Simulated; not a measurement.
**Geometry relaxation of Al₂₄As₂₃Se (charge −1) (part 1 of 3)**

Al₂₄As₂₃Se (defect cell, 48 atoms in the cell, total charge −1), computed with DFT PBE, scalar-relativistic, plane waves, PAW, no spin polarisation.

The structure derives from a Materials Project entry. It belongs to a series of runs on one base structure; here: Se on a As site (b), charge -1, atoms relaxed at the host's cell.

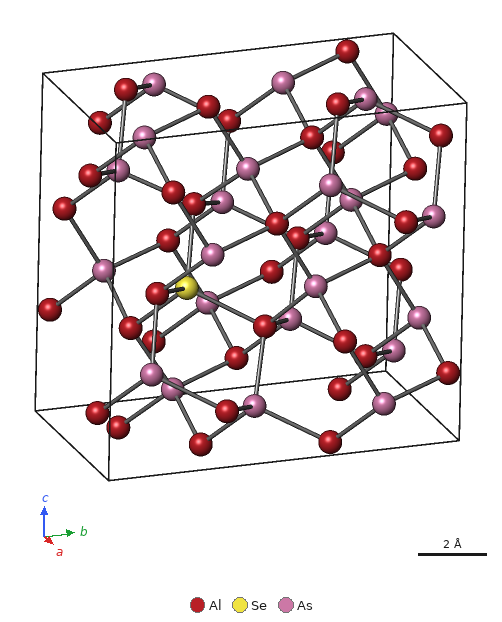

Fig. 1: The structure as given in the input (ball-and-stick view of the cell of the calculation, seen slightly off an axis). An atom can appear more than once, as a periodic image.

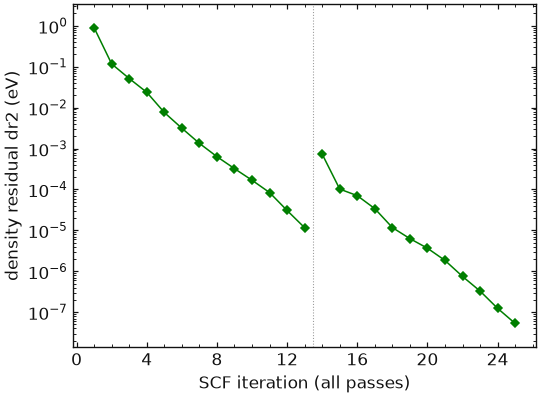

Fig. 2: Convergence of the self-consistent field: density residual dr2 against the SCF iteration. The dotted lines part the SCF passes of the relaxation: geometry steps, rejected trials and re-solves on a re-selected basis. The passes take 13 and 12 iterations.

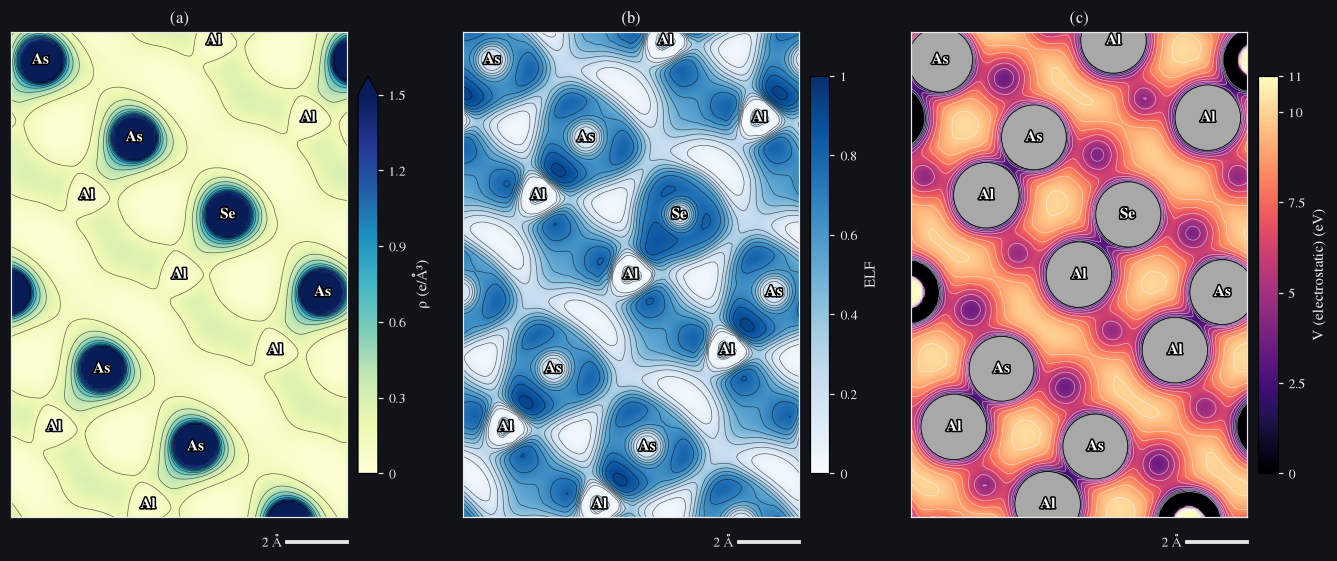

Fig. 3: (a) valence pseudo-density; (b) electron localisation function; (c) electrostatic potential energy of an electron on the (011̄) plane of the calculation cell. Grey discs, where drawn, cover atomic cores. Al–As (2.49 Å): the density is about 0.46 e/Å³ at the midpoint; the ELF peaks at about 0.90 between the atoms (a covalent bond). Al–Se (2.59 Å): ρ at the midpoint is about 0.39 e/Å³; the ELF peaks at about 0.85 between the atoms (a polar covalent bond). Al–As (2.50 Å): the density is about 0.45 e/Å³ at the midpoint; the ELF peaks at about 0.90 between the atoms, as expected for localised, shared-pair bonding. Away from the nuclei the density in this plane falls to 0.03 e/Å³ at its lowest. Outside the cores the potential energy rises away from the atoms and is highest about 2.3 Å from the nearest atoms; outside the discs it spans about 10 eV, and its zero is arbitrary. In a PAW calculation such maps are meaningful between the atoms, not at the nuclei.

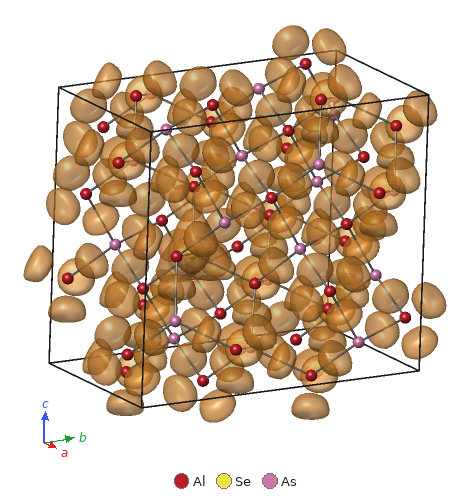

Fig. 4: Isosurface of the ELF at 0.75 (orange), seen slightly off an axis. Only the valence region is drawn (cores and ρ < 0.01 e/Å³ removed). Sticks mark near contacts. The outline is the calculation cell. Values along some short contacts: Al–As (2.46 Å): the ELF peaks at about 0.90 between the atoms (localised, shared-pair bonding).

The input and output of the run follow.

### The input
```yaml
crystal:
  lattice:
    - [-4.0416538556, -7.0003498244, 6.6411715278]
    - [8.0833077111, 0.0, 6.6411715278]
    - [-4.0416538556, 7.0003498244, 6.6411715278]
  atoms:
    - { symbol: Al, position: [0.4950796435, 0.1617463101, 0.3284129768] }
    - { symbol: Al, position: [0.3328875511, -0.0004979653, 0.6677281642] }
    - { symbol: Al, position: [0.6671554079, 0.3327023489, -0.0008734326] }
    - { symbol: Al, position: [0.3328353681, 0.5010614975, 0.1662208844] }
    - { symbol: Al, position: [0.6660356822, 0.8324599008, 0.5004887412] }
    - { symbol: Al, position: [0.8343948309, -0.0004457823, 0.1661687014] }
    - { symbol: Al, position: [0.1657932341, 0.3338220745, 0.4993690156] }
    - { symbol: Al, position: [0.4997581105, 0.6669643947, 0.8339699315] }
    - { symbol: Al, position: [0.0006365982, 0.1664247771, 0.8336310614] }
    - { symbol: Al, position: [0.000297728, 0.6673032648, 0.3330914438] }
    - { symbol: Al, position: [0.8340242984, 0.500690965, 0.6673576317] }
    - { symbol: Al, position: [0.1668554762, 0.8335221429, 0.0001888095] }
    - { symbol: Al, position: [0.668176241, 0.5082167942, 0.3279820298] }
    - { symbol: Al, position: [0.4946486964, 0.3348429077, 0.6748834609] }
    - { symbol: Al, position: [0.8333277175, 0.6671744762, 0.0008501259] }
    - { symbol: Al, position: [0.5007565009, 0.8334576248, 0.1669185602] }
    - { symbol: Al, position: [0.8415501275, 0.1613153631, 0.5015095743] }
    - { symbol: Al, position: [0.0014061164, 0.3342074599, 0.166078606] }
    - { symbol: Al, position: [0.3327452727, 0.668072783, 0.5008741266] }
    - { symbol: Al, position: [0.6675407932, -0.0005880607, 0.8347394497] }
    - { symbol: Al, position: [0.1675167926, 0.4999943842, 0.8338411429] }
    - { symbol: Al, position: [0.1667909581, 0.0002518935, 0.3340898342] }
    - { symbol: Al, position: [0.0005078095, 0.8341834593, 0.6666610509] }
    - { symbol: Al, position: [0.3335852269, 0.1674231675, 0.0001242914] }
    - { symbol: Se, position: [0.6252198205, 0.2918864872, 0.4585531538] }
    - { symbol: As, position: [0.4592463239, 0.1237266294, 0.7920397239] }
    - { symbol: As, position: [0.7922924137, 0.4572525803, 0.1241213009] }
    - { symbol: As, position: [0.4570599628, 0.6253730572, 0.2925796572] }
    - { symbol: As, position: [0.7905859137, 0.9574546342, 0.625625747] }
    - { symbol: As, position: [0.9587063905, 0.1259129905, 0.2903932961] }
    - { symbol: As, position: [0.2907879676, 0.4589590804, 0.623919247] }
    - { symbol: As, position: [0.6252132697, 0.7912236101, 0.9589426906] }
    - { symbol: As, position: [0.1256093573, 0.2918799364, 0.9578902767] }
    - { symbol: As, position: [0.1245569434, 0.7922760239, 0.458546603] }
    - { symbol: As, position: [0.9587919246, 0.6254585913, 0.792125258] }
    - { symbol: As, position: [0.2922509604, 0.9589176271, 0.1255842938] }
    - { symbol: As, position: [0.7921704654, 0.6248194086, 0.458611249] }
    - { symbol: As, position: [0.6252779157, 0.4588371321, 0.7914860752] }
    - { symbol: As, position: [0.9584122745, 0.7915243982, 0.1253017232] }
    - { symbol: As, position: [0.6270067444, 0.957464169, 0.2920846493] }
    - { symbol: As, position: [0.9581527419, 0.2919445824, 0.6255037988] }
    - { symbol: As, position: [0.1252110483, 0.4591033985, 0.2916630418] }
    - { symbol: As, position: [0.4583297085, 0.7918777149, 0.6257700652] }
    - { symbol: As, position: [0.7924367318, 0.1249963751, 0.9585443816] }
    - { symbol: As, position: [0.2919683898, 0.6250789412, 0.9581910649] }
    - { symbol: As, position: [0.2907975023, 0.1254179827, 0.4603400777] }
    - { symbol: As, position: [0.1248577316, 0.9586350565, 0.7917456078] }
    - { symbol: As, position: [0.458751316, 0.293673411, 0.1241308356] }
  host:
    lattice:
      - [4.0416538556, 0.0, 0.0]
      - [-2.0208269278, 3.5001749122, 0.0]
      - [0.0, 0.0, 6.6411715278]
    atoms:
      - { symbol: Al, position: [0.3333333333, 0.6666666667, 0.0006951207] }
      - { symbol: Al, position: [0.6666666667, 0.3333333333, 0.5006951207] }
      - { symbol: As, position: [0.3333333333, 0.6666666667, 0.3753048793] }
      - { symbol: As, position: [0.6666666667, 0.3333333333, 0.8753048793] }
total_charge: -1
basis:
  ecutwfc: 420
  xc_grid: 2
kpoints:
  mp_grid: { grid: [2, 2, 2], shift: [0.0, 0.0, 0.0] }
hamiltonian:
  xc: pbe
scf:
  occupations: { method: gaussian, width: 0.01 }
output:
  forces: true
  stress: false
  eigenvalues: true
  charged_corrections:
    defect_position: [0.62510163, 0.29176829, 0.45843496]
    epsilon: [[11.2462, 0.0, 0.0], [0.0, 11.2462, 0.0], [0.0, 0.0, 12.0316]]
  write_density: true
  write_potential: true
  elf: true
  volumetric_format: npy
relax:
  adjacent_minimum: "off"
  f_tol: 0.025
  max_steps: 45
```

Run as:
```bash
dft run input.yaml --threads 4 --pin off --max-ram 10240MiB --backend cpu --events-out ev --progress --plain --runs-dir out
```

### Log
```
Engine: dft, aarch64-unknown-linux-gnu
Pseudopotentials: kind: paw
Pseudopotential: Al, paw, valence charge 3, recommended cutoff 420 eV (normal), Al.paw
Pseudopotential: Se, paw, valence charge 16, recommended cutoff 420 eV (normal), Se.paw
Pseudopotential: As, paw, valence charge 15, recommended cutoff 420 eV (normal), As.paw
Functional definition: PBE
  parameter kappa = 0.804
  parameter beta = 0.06672455060314922
  exchange = pbe_x(kappa = kappa, mu = beta*pi^2/3)
  correlation = pbe_c(beta = beta)
Crystal: 48 atoms, lattice volume = 1127.392 Å³
Basis set: ecut = 420 eV, 22043 PW (Γ), exchange–correlation on 144×144×144 points (8 copies of the dense FFT grid, shifted against one another)
Bands: 265, of which v1, the nominal top of the filled ones, is band 217 counted from 1 (216 counted from 0)
Symmetry: 3 space group operations
Space group: R3 (ITA 146), of the structure as read, at distance tolerance 1.0e-4 Å
k-points: 4 of 8
Non-local potential: Al, projectors of the file, l = 0: 2, l = 1: 2, l = 2: 1
Non-local potential: Se, projectors of the file, l = 0: 2, l = 1: 2, l = 2: 3, l = 3: 1
Non-local potential: As, projectors of the file, l = 0: 2, l = 1: 2, l = 2: 3, l = 3: 1
PAW form: soft (Blöchl's): semilocal exchange-correlation on the pseudo side does not see the compensation charge
PAW one-centre angular grid: Al, 110 points (default); XC on 64 Gauss nodes
PAW one-centre angular grid: Se, 590 points (default); XC on 64 Gauss nodes
PAW one-centre angular grid: As, 590 points (default); XC on 64 Gauss nodes
Initial density: superposition of atomic densities (neutral atoms scaled as one to the charged cell's electrons: chi_scale 0, normalization atom), corrected by the library's trained network
Initial wavefunctions: pseudopotential atomic-orbital guess
Functional: x = pbe(κ = 0.804, μ = 0.2195149727645171), c = pbe(β = 0.06672455060314922)
SCF iter   1: F=—  HF=-130075.302918 eV  |F-HF|=—  |Δ(HF+E_count)|=         —  Δρ=6.39e-3  dr2=8.95e-1  ethr=1.77e-3  ⟨swp⟩=6.5  Hψ=4129  notcnv=0  defer=49
preconditioner: auto → LDOS  [metal: Δε(μ)=0.006 eV  Ē_g=8.214 eV  σ=0.010 eV  W_gap=0.32  n_scr=232 (ndim 8)  ℏωp=15.4 eV  f_vac=0.020  D(μ)=63.34/eV (n_scr^D=618)  β→1.0]
SCF iter   2: F=—  HF=-130074.871340 eV  |F-HF|=—  |Δ(HF+E_count)|=   4.32e-1  Δρ=2.80e-3  dr2=1.17e-1  ethr=2.06e-4  ⟨swp⟩=4.0  Hψ=2127  notcnv=0  defer=159
SCF iter   3: F=—  HF=-130074.935903 eV  |F-HF|=—  |Δ(HF+E_count)|=   6.46e-2  Δρ=1.43e-3  dr2=5.15e-2  ethr=2.69e-5  ⟨swp⟩=3.0  Hψ=1809  notcnv=0  defer=159
SCF iter   4: F=—  HF=-130074.933401 eV  |F-HF|=—  |Δ(HF+E_count)|=   2.50e-3  Δρ=9.28e-4  dr2=2.37e-2  ethr=1.19e-5  ⟨swp⟩=2.0  Hψ=1782  notcnv=0  defer=159
SCF iter   5: F=—  HF=-130074.933591 eV  |F-HF|=—  |Δ(HF+E_count)|=   1.91e-4  Δρ=5.05e-4  dr2=7.62e-3  ethr=5.46e-6  ⟨swp⟩=2.0  Hψ=1226  notcnv=0  defer=159
SCF iter   6: F=—  HF=-130074.934793 eV  |F-HF|=—  |Δ(HF+E_count)|=   1.20e-3  Δρ=2.77e-4  dr2=3.14e-3  ethr=1.76e-6  ⟨swp⟩=2.0  Hψ=1900  notcnv=0  defer=159
SCF iter   7: F=—  HF=-130074.934641 eV  |F-HF|=—  |Δ(HF+E_count)|=   1.52e-4  Δρ=1.70e-4  dr2=1.34e-3  ethr=7.23e-7  ⟨swp⟩=2.0  Hψ=1316  notcnv=0  defer=159
SCF iter   8: F=—  HF=-130074.934635 eV  |F-HF|=—  |Δ(HF+E_count)|=   6.02e-6  Δρ=1.02e-4  dr2=6.34e-4  ethr=3.10e-7  ⟨swp⟩=2.0  Hψ=1294  notcnv=0  defer=159
SCF iter   9: F=—  HF=-130074.934620 eV  |F-HF|=—  |Δ(HF+E_count)|=   1.46e-5  Δρ=7.06e-5  dr2=3.23e-4  ethr=1.46e-7  ⟨swp⟩=2.0  Hψ=1491  notcnv=0  defer=159
SCF iter  10: F=—  HF=-130074.934594 eV  |F-HF|=—  |Δ(HF+E_count)|=   2.61e-5  Δρ=4.91e-5  dr2=1.68e-4  ethr=7.44e-8  ⟨swp⟩=2.0  Hψ=1469  notcnv=0  defer=159
SCF iter  11: F=—  HF=-130074.934583 eV  |F-HF|=—  |Δ(HF+E_count)|=   1.12e-5  Δρ=3.67e-5  dr2=8.40e-5  ethr=3.88e-8  ⟨swp⟩=2.0  Hψ=935  notcnv=0  defer=159
SCF iter  12: F=—  HF=-130074.934577 eV  |F-HF|=—  |Δ(HF+E_count)|=   6.59e-6  Δρ=2.47e-5  dr2=3.06e-5  ethr=1.93e-8  ⟨swp⟩=2.0  Hψ=1347  notcnv=0  defer=159
SCF iter  13: F=-130074.934565 eV  HF=-130074.934574 eV  |F-HF|=8.14e-6  |Δ(HF+E_count)|=   2.98e-6  Δρ=1.56e-5  dr2=1.16e-5  ethr=3.60e-9  ⟨swp⟩=17.2  Hψ=9832  notcnv=0
SCF 1 converged in 13 iterations: F = -130074.934565 eV  dr2 = 1.16e-5
  greatest PAW one-centre occupation: 1.000 electrons in one spin orbital (limit 2), on the Se atom at site 24 (counted from 0), in its partial waves of l = 2
relax step   1: F+E_penalty+E_count = -130074.93456549 eV  Δ(F+E_penalty+E_count) = +0.000e0 eV  max|allowed force component| = 4.260e-2 eV/Å  Δτ_max = 0.0000 Å  (13 SCF iters, dr2 threshold 1.56e-5 eV, accepted)
Initial density: handed on by an earlier stage of this run
Initial wavefunctions: those handed on with the density
iter 1 solved again at ethr=1.58e-7 eV; its pass at ethr=3.10e-3 eV (dr2=6.85e-4 eV) is discarded
```

Time and hardware: a run of the PBE relaxation behind this (48 atoms in its input) took 88 s of wall time on 4 threads of Arm Neoverse V1, with a peak memory of 5.2 GiB. The machine was shared, so the time is rough. The program was a development build.
